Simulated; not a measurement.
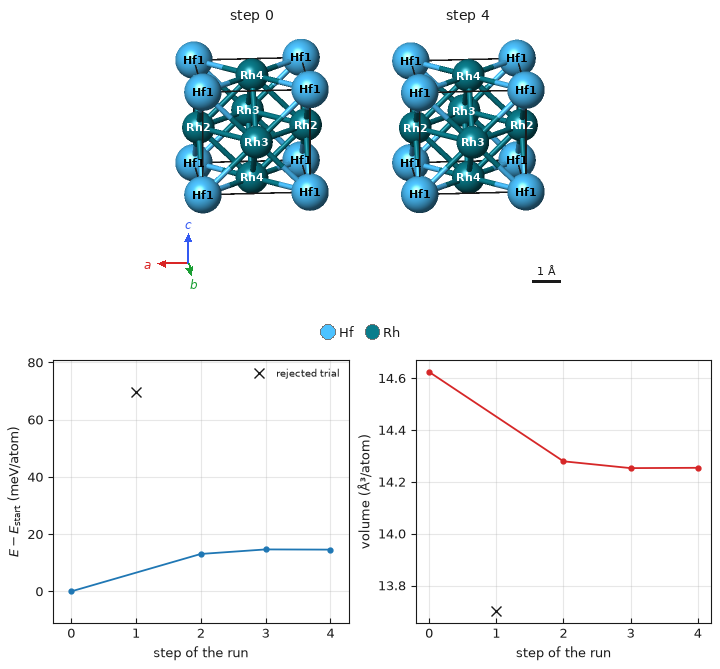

First and last geometry of a relaxation of a crystal of HfRh₃ (set up in Pm-3m), with the history of the run. Style: ball-and-stick. Shown: the cell of the calculation, from a free direction.

Case: relaxed at 10 GPa.

Method: DFT PBEsol, scalar-relativistic, plane waves, PAW.

Input file:
```yaml
crystal:
  lattice:
    - [3.8818906052, 0.0, 0.0]
    - [0.0, 3.8818906052, 0.0]
    - [0.0, 0.0, 3.8818906052]
  atoms:
    - { symbol: Hf, position: [0.0, 0.0, 0.0] }
    - { symbol: Rh, position: [0.0, 0.5, 0.5] }
    - { symbol: Rh, position: [0.5, 0.0, 0.5] }
    - { symbol: Rh, position: [0.5, 0.5, 0.0] }
basis:
  ecutwfc: 420
kpoints:
  mp_grid: { grid: [12, 12, 12] }
hamiltonian:
  xc: pbesol
scf:
  occupations: { method: fermi_dirac, width: 0.15 }
output:
  forces: true
  stress: true
  eigenvalues: true
  write_density: true
  write_potential: true
  elf: true
  volumetric_format: npy
relax:
  adjacent_minimum: "off"
  f_tol: 0.001
  max_steps: 60
  cell: { stress_tol: 0.02, p_target: 10.0 }
```

Run as
```bash
dft run input.yaml --threads 1 --pin off --max-ram 3072MiB --backend cpu --events-out ev --progress --plain --runs-dir out
```

What do the curves and the structures tell?

Answer. The run was cut off at its time limit before it had confirmed the relaxation, so the last structure need not be the relaxed one. After 3 accepted moves (4 points after the start) the energy has risen by 14.6 meV per atom. With the target pressure of 10 GPa, the enthalpy E + pV changes by −8.5 meV per atom. All forces vanish by symmetry, so only the cell relaxes. Pressure: 3.00 GPa at the start and 10.00 GPa at the end. The line search rejected the trial step at point 1 of the run, counted from 0. The atoms keep their places relative to the cell (all moves are under 0.005 Å). Cell: a = b = c 3.882 → 3.849 Å (−0.9 %). Volume −2.5 %. Some distances before and after: Hf1–Rh2 2.745 → 2.722 Å, Rh2–Rh3 2.745 → 2.722 Å. The space group stays Pm-3m (No. 221). The run took 90 s on 1 thread of Arm Neoverse V1, on a shared host, peak memory 0.46 GiB.
